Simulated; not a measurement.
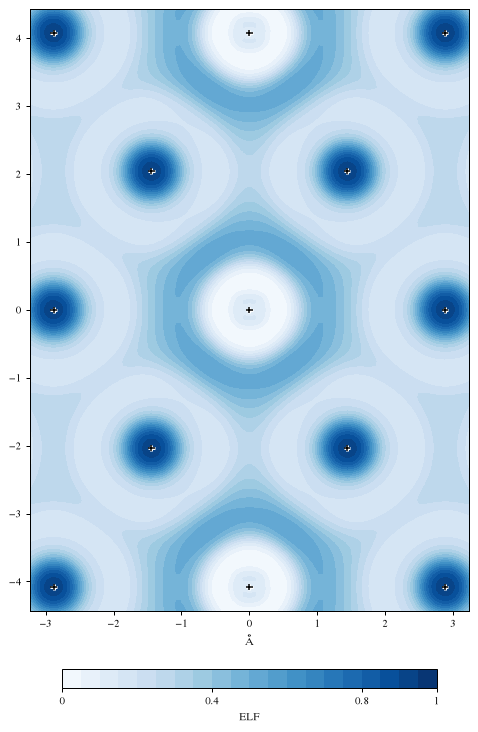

The electron localisation function on a plane through atoms (crosses mark nuclei in the plane).

Method: DFT PBEsol, scalar-relativistic, plane waves, PAW.

Candidates:
A. AlCu$_{3}$, a = 5.77 Å, b = 5.77 Å, c = 5.77 Å, α = 90.00°, β = 90.00°, γ = 90.00°. Space group Fm-3m; a cell that goes back to a database of computed crystals (as listed there, or changed since), not necessarily the ambient phase; computed without spin polarisation.
B. MnPt, a = 2.63 Å, b = 2.63 Å, c = 3.67 Å, α = 90.00°, β = 90.00°, γ = 90.00°. Space group P4/mmm; changed on purpose from its base cell (volume × 0.88, shape and atoms relaxed); computed pressure about 11 GPa in this cell; spin-polarised.
C. P, a = 2.42 Å, b = 2.42 Å, c = 2.42 Å, α = 90.00°, β = 90.00°, γ = 90.00°. Space group Pm-3m; computed without spin polarisation.

Which system is this?

Answer. Candidate A: AlCu$_{3}$ on the (101) plane of the conventional cell, which holds Al and Cu. Al–Cu (2.50 Å): the ELF is about 0.40 at the midpoint. Cu–Cu (2.50 Å): the ELF is about 0.25 at the midpoint; no shared electron pair shows on this line.

Wall times: PBEsol cell relaxation (2 runs), 35 to 63 s each; PBEsol fixed-volume relaxation (2 atoms), 80 s. They ran on one thread of various AMD EPYC and Intel Xeon processors. The times give a sense of scale, and aren't a controlled comparison. The hosts were shared, and the program was a development build.
